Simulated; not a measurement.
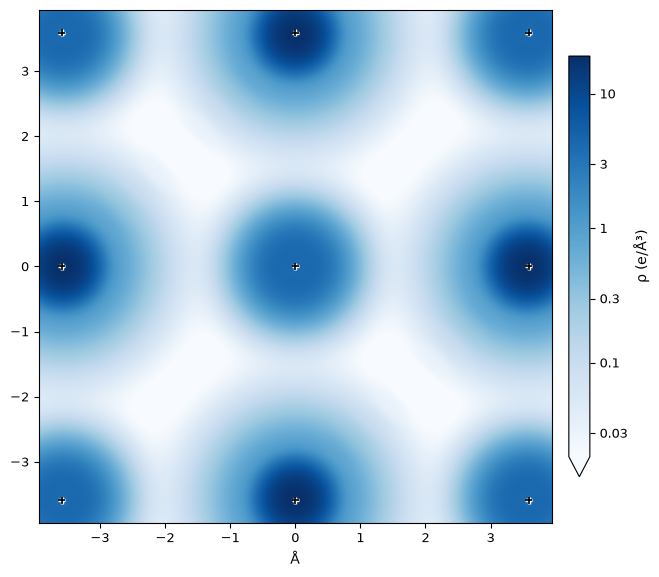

The valence charge density (pseudo) on a plane through atoms (crosses mark nuclei in the plane).

Computed with an electronic-structure code, DFT r2SCAN, scalar-relativistic, plane waves, PAW.

Candidates:
A. KI, a = 7.18 Å, b = 7.18 Å, c = 7.18 Å, α = 90.00°, β = 90.00°, γ = 90.00°. Space group Fm-3m.
B. Ti2InC, a = 3.13 Å, b = 3.13 Å, c = 14.14 Å, α = 90.00°, β = 90.00°, γ = 120.00°. Space group P6₃/mmc; a structure from a database of computed crystals, not necessarily the ambient phase; computed without spin polarisation.
C. WSe2 (slab), a = 3.31 Å, b = 3.31 Å, c = 45.53 Å, α = 90.00°, β = 90.00°, γ = 120.00°. 

Which candidate gave the map?

Candidate A: KI on the (100) plane of the conventional cell, which holds K and I. K–I (3.59 Å): ρ at the midpoint is about 0.08 e/Å³, with its minimum of 0.06 e/Å³ about 1.6 Å from K.

Time and hardware: 3 timed runs behind this (inputs of 2 to 8 atoms) needed 28 s to 7.4 min of wall time each, on 1 to 2 threads of Intel Xeon at 2.7 GHz. The hosts were shared, so the times are rough. The program was a development build.
